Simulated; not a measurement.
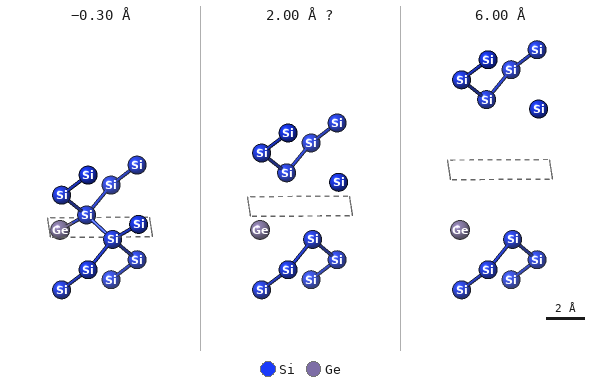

A scan of solid Si₇Ge (P-43m): the crystal is pulled apart rigidly along the normal of the (1 0 0) plane of the conventional cell, at a cut between a plane of Ge/Si below and one of Si above, 1.38 Å apart. One cut stands in each cell, which starts 10.9 Å high; nothing is relaxed, and the dashed outline marks the cut. Style: ball-and-stick. Shown: the layers on both sides of the cut, from the side, nearly along the cut plane.

The calculation used an electronic-structure code, DFT r2SCAN, scalar-relativistic, plane waves, PAW. Settings: plane-wave cutoff 500 eV; k-point mesh 6 × 6 × 3; occupations gaussian; smearing width 0.05 eV; no spin polarisation. Energies (free energies at the smearing named) are counted from the relaxed crystal.

```csv
opening (Å),ΔE per area (J/m²)
−0.30,0.460
−0.15,0.112
0.00,0.000
0.25,0.266
0.50,0.927
0.75,1.713
1.00,2.396
1.50,3.395
2.00,?
3.00,4.377
4.50,4.487
6.00,4.495
```

Fill in the missing row.

Answer. A straight line between the two neighbours gives 3.722 J/m². A cubic through the four nearest rows (1.00, 1.50, 3.00, 4.50) gives, with Lagrange weights, (−0.3571)(2.396) + (1.1111)(3.395) + (0.2778)(4.377) + (−0.0317)(4.487) = 3.990 J/m². The calculation gives 3.952 J/m², so the cubic is 0.038 J/m² too high and the straight line 0.230 J/m² too low, as the curve bends downwards here.

The whole profile:

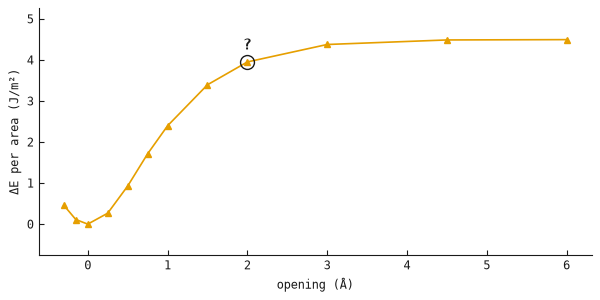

Run times: 12 of the runs behind this (r2SCAN single point; inputs of 16 atoms) took 19 to 40 s of wall time each (median 26 s), on 2 threads of Intel Xeon 6975P-C (Granite Rapids). Launch command: `dft run input.yaml --threads 2 --pin off --max-ram 5120MiB --backend cpu --events-out ev --progress --plain --runs-dir out`. The hosts were shared, and the program was a development build.
